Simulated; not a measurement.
Start from this file.

```
Al Cu
1.0
     3.48989    0.00000    0.00000
     0.00000    3.48989    0.00000
     0.00000    0.00000    3.48989
Al Cu
1 3
Direct
  0.00000 0.00000 0.00000
  0.50000 0.50000 0.00000
  0.50000 0.00000 0.50000
  0.00000 0.50000 0.50000
```

> Before looking at a picture, describe the arrangement of atoms.

It has the composition AlCu3. Space group Pm-3m (No. 221), lattice primitive cubic. Among the common structure types it is Cu₃Au (L1₂) type. Counting shared atoms by their share gives 1 Al, 3 Cu, or 4 atoms. Each Al atom is coordinated by twelve Cu in a cuboctahedral arrangement at 2.47 Å. Each Cu atom is coordinated by eight Cu and four Al in a cuboctahedral arrangement (2.47 Å to Cu, 2.47 Å to Al). The bonds build a three-dimensional framework.

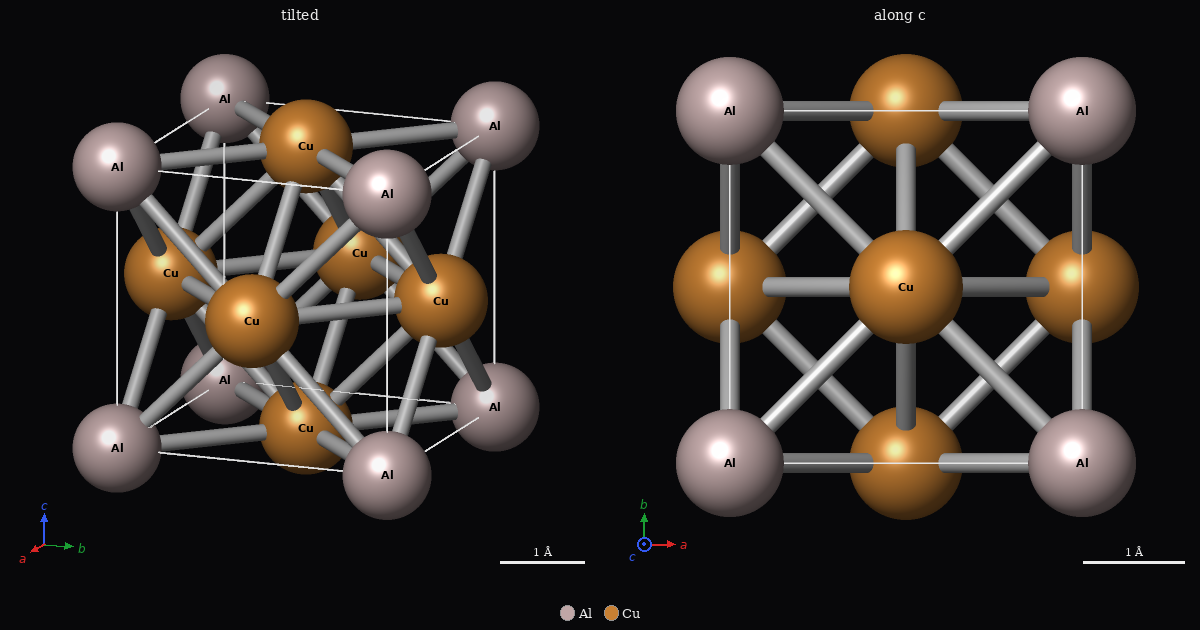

View slightly off an axis and along the c axis, drawn as a ball-and-stick model. The conventional unit cell is drawn as a box.

Provenance: a structure listed in the Materials Project. The cell was then strained or its atoms displaced on purpose. It was run through an electronic-structure code as a DFT input.

At this level of theory the run's own cell isn't at rest (compressed, at 26 GPa), so its distances can differ from those at equilibrium, the more so the softer the solid.

Timing: the r2SCAN single point behind this (4 atoms in its input) took 34 s of wall time on one thread of Intel Xeon at 2.5 GHz (Skylake/Cascade Lake), with a peak memory of 0.5 GiB. The command was `dft run input.yaml --threads 1 --pin off --max-ram 2560MiB --backend cpu --events-out ev --progress --plain --runs-dir out`. The host was shared with other jobs. The program was a development build.
